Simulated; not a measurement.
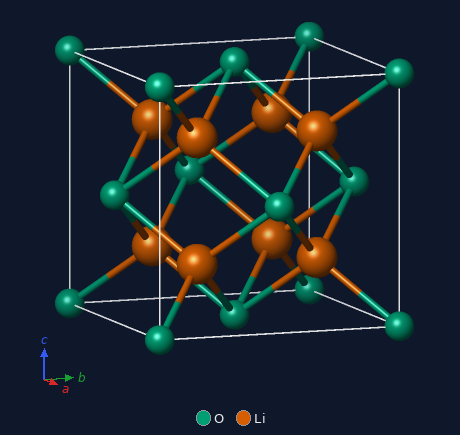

Ball-and-stick representation of a periodic structure, projected slightly off an axis. Lines trace the edges of the conventional unit cell. Cell: a = 4.56 Å, b = 4.56 Å, c = 4.56 Å, α = 90.00°, β = 90.00°, γ = 90.00°.

About the cell: it is a structure as deposited in the Crystallography Open Database, scaled to 96.2 % of the listed volume, and it is unrelaxed. An electronic-structure calculation with the program was run on it.

Explain the picture.

Answer. This is Li2O. Space group Fm-3m (No. 225), lattice face-centred cubic. In terms of structure types, this is antifluorite. It has 12 atoms to the cell (8 Li, 4 O). O is coordinated by eight Li in a cubic arrangement at about 2.0 Å. Each Li atom is coordinated by four O in a tetrahedral arrangement at about 2.0 Å. The bonds build a three-dimensional framework.

Setup: DFT, PAW plane waves, r2SCAN; plane waves to 500 eV, k-points about 0.24 Å⁻¹ apart, Fermi-Dirac smearing of 0.1 eV, no spin polarisation.

How large a gap does the method give, if there is one?

Answer. An insulator at this level, with a gap of 5.79 eV on the k-mesh.

What net charge does each kind of atom have (Bader)?

Answer. Li +0.87 e; O -1.73 e.

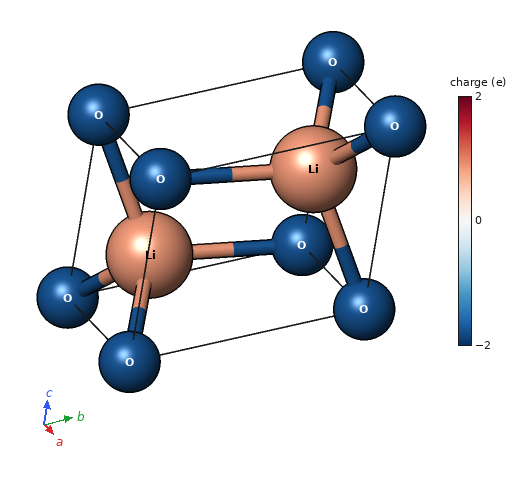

The atoms coloured by those charges. The run's cell of 3 atoms is drawn, so axes and origin can differ from the first picture.

Is the structure relaxed at this level of theory?

Answer. No. All forces vanish to within 0.01 eV/Å. The pressure is 0.7 GPa, so the cell would expand.

Timing: the run behind this (3 atoms in its input) took 13 s on one thread (processor not recorded). The program was a development build.
